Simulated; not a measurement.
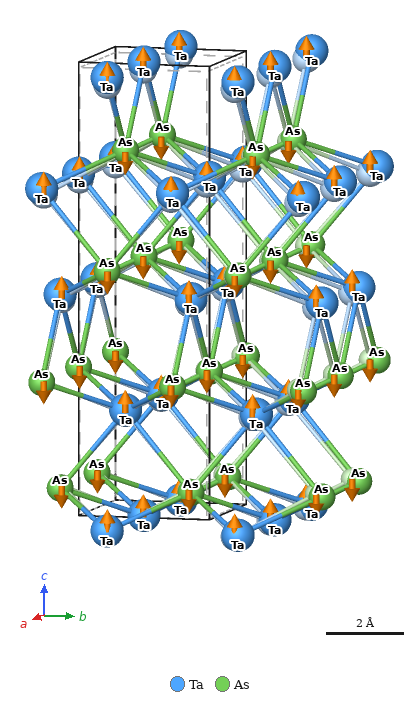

A symmetric starting cell of TaAs, drawn pale, and a changed version of it, drawn solid. The orange arrows show how the atoms are displaced (without the part that the change of the cell carries along), magnified 10 times. Besides, the cell is strained by +1.3 % along c and +2.8 % across it (volume +7.1 %). Style: ball-and-stick. Shown: the conventional cell (2 times the calculation's cell), repeated 2 × 2 × 1 with one cell outlined, slightly off an axis. Lengths and directions refer to the drawn axes.

These are results of DFT PBE, scalar-relativistic, plane waves, PAW, not measurements. (plane-wave cutoff 420 eV; k-point mesh 18 × 18 × 18; occupations gaussian; smearing width 0.1 eV; no spin polarisation)

**Describe the displacements and the computed response.**

Atoms are displaced by 0.06 Å relative to the cell. No relaxation follows. The starting cell wasn't computed here and needn't be at equilibrium, so the pressure needn't be due to the change alone. Some distances before and after: As–Ta 2.618 → 2.647 to 2.755 Å. The space group stays I4_1md (No. 109). The pressure is −8.8 GPa (not all of it need come from the change, since the unchanged cell can be under pressure at this level too). The principal stresses (compression positive) are −9.7 GPa along c and −8.3 GPa across it. The largest forces, 0.99 eV/Å, act on Ta and As. The forces point straight back along the displacements (cosine −1.00).

The PBE single point behind this (4 atoms in its input) took 2 min (wall time) on one thread (processor not recorded). The program was a development build.
